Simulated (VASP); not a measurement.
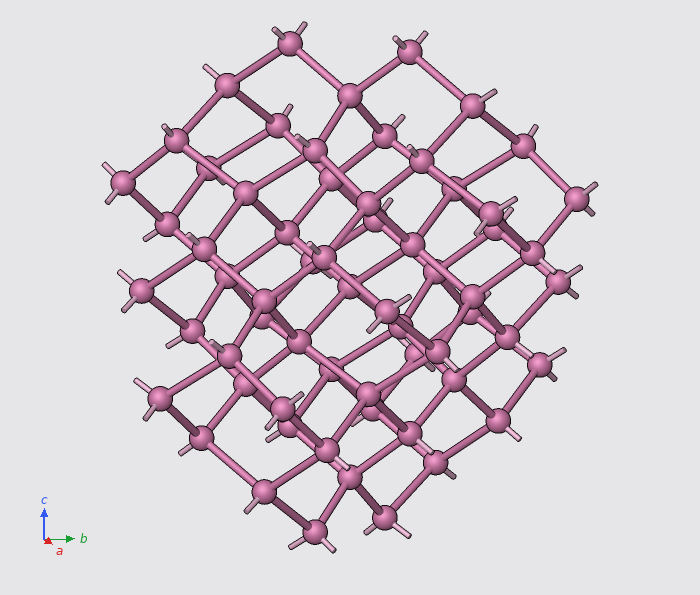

The picture shows a finite piece of the underlying net of a crystal structure, nodes on the atoms' positions. Nodes are coloured by topological kind. Short stubs are edges that leave the cut-out.

> Describe the net.

A uninodal 4-connected, three-periodic net. It is the dia net, known from diamond, zinc blende and cristobalite.

> Give point symbol and coordination sequence.

6^6, sequence 4, 12, 24, 42, 64, 92.

The net was derived as follows. System GaAgSe₂ (space group I-42d, No. 122); source of the atomic positions: an entry of the Crystallography Open Database, as set up for an electronic-structure calculation. Bonds are taken as Ag–Se below 3 Å and Ga–Se below 2.7 Å; no other contact counts. Atoms with one bond or none are removed and atoms with two bonds are replaced by edges, until no such atom is left. Ag, Se and Ga are 4-connected nodes.

The PBE single point behind this (8 atoms in its input) took 7.1 min on one MPI rank of Intel Xeon Platinum 8259CL (Skylake/Cascade Lake). Command: `mpirun -np 1 vasp_std > vasp.out`. The host was shared, so the time is rough.
